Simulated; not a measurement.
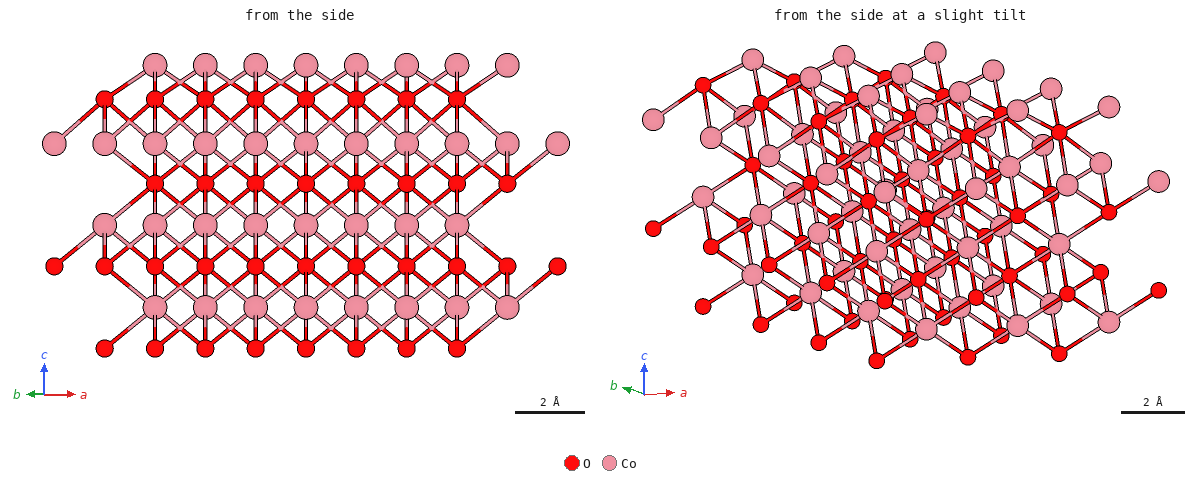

A ball-and-stick picture of a periodic slab, seen from the side and from the side at a slight tilt. The surface normal points up in side views; the vacuum is left out. 3×4 cells are drawn in the plane, with atoms at the edges repeated.

The cell holds 4 Co, 4 O. The slab was cut from bulk CoO (Fm-3m).

### Which elements lie outermost on each side?

The top face ends in Co, the bottom face in O. The faces differ, so the slab can carry a dipole.

### How far does the slab extend along the normal?

About 8 Å from the lowest to the highest atom.

### Count the planes and say what each contains, starting at the top.

Eight planes: Co / O / Co / O / Co / O / Co / O.

### Along which plane was the crystal cut?

(1 1 1).

Starting structure: a structure based on an entry of the Crystallography Open Database, from which, or from its relaxed cell, a slab was cut. The atoms were relaxed in a fixed cell with the program, DFT PBEsol, scalar-relativistic, plane waves, PAW, but for four held in place.

Some atoms or directions were held in place while the rest relaxed, and force components of up to 4.8 eV/Å remain.

Timing: a run of the PBEsol relaxation behind this (8 atoms in its input) took 4 min of wall time on 2 threads of Arm Neoverse V1, with a peak memory of 0.67 GiB. Command: `dft run input.yaml --threads 2 --pin off --max-ram 5120MiB --backend cpu --events-out ev --progress --plain --runs-dir out`. The host was shared, and the program was a development build.
